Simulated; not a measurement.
The calculation's input:

```
crystal:
  lattice:
    - [2.799886, 0.0, 0.0]
    - [-0.001309, 4.1710899291, 0.0]
    - [-0.451859, -0.0090649934, 4.6490631623]
  atoms:
    - { symbol: Ti, position: [0.435392, 0.250447, 0.711678], spin: 1.0 }
    - { symbol: Ti, position: [0.564608, 0.749553, 0.288322], spin: 1.0 }
    - { symbol: Ni, position: [0.979041, 0.75054, 0.821953], spin: 1.5 }
    - { symbol: Ni, position: [0.020959, 0.24946, 0.178047], spin: 1.5 }
magnetization:
  spin_polarized: true
kpoints:
  mp_grid: { grid: [10, 7, 6] }
scf:
  occupations: { method: fermi_dirac, width: 0.05 }
  lower_state_search: "off"
hamiltonian:
  xc: pbe
  pseudopotentials: { kind: paw }
output:
  forces: true
  stress: true
  eigenvalues: true
  populations: true
  write_density: true
  write_potential: true
  elf: true
  volumetric_format: npy
```

Run with:

```sh
dft run input.yaml --threads 2 --pin off --max-ram 6144MiB --backend cpu --events-out ev --progress --plain --runs-dir out
```

Below, planes, directions and counts refer to the standardised cell (a = 2.80 Å, b = 4.17 Å, c = 4.67 Å, α = 90.11°, β = 95.55°, γ = 90.02°).

Space group P-1; a structure from a database of computed crystals, not necessarily the ambient phase; the program warned that a starting moment wasn't kept; spin-polarised, but the moments vanished.

Computed with DFT, PBE, PAW with the program's default frozen-core files, scalar-relativistic.

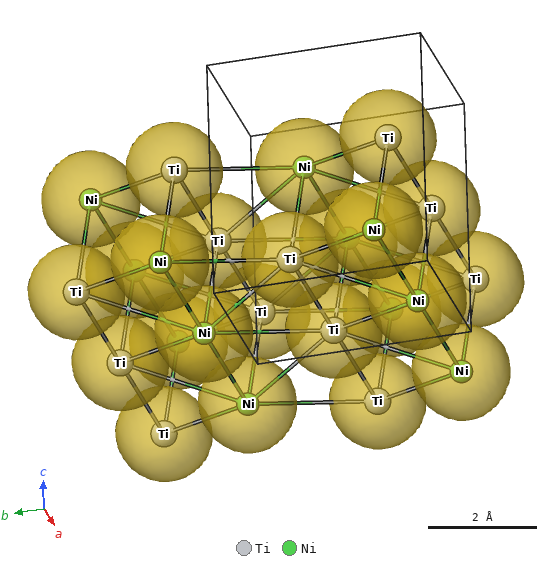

TiNi. Isosurface of the valence charge density (pseudo) at 0.6 e/Å³ (yellow), seen at an oblique angle. Sticks mark near contacts.

Core electrons are frozen (PAW), and the valence fields are smoothed inside the atomic spheres.

### What does this surface tell about the bonding?

At this value the density breaks into separate islands; it holds about 80 % of the electrons treated as valence (semicore included). It bridges none of the near contacts. It is pinched off along the sampled Ti–Ni (2.52 Å), Ni–Ni (2.66 Å), Ti–Ti (2.80 Å) and Ti–Ni (2.57 Å) contacts. On the grid the lowest density along these lines, outside the cores, is 0.31 e/Å³ (Ti–Ni, 2.52 Å), 0.29 e/Å³ (Ni–Ni, 2.66 Å), 0.2 e/Å³ (Ti–Ti, 2.80 Å) and 0.29 e/Å³ (Ti–Ni, 2.57 Å).

### Does the calculation make it a metal, or give it a gap?

It has no gap at the Fermi level at this level of theory.

Time and hardware: the run behind this (4 atoms in its input) took 21 s (wall time) on 2 threads of AMD EPYC 9R45 (Zen 5), with a peak memory of 0.84 GiB. The host was shared, and the program was a development build.
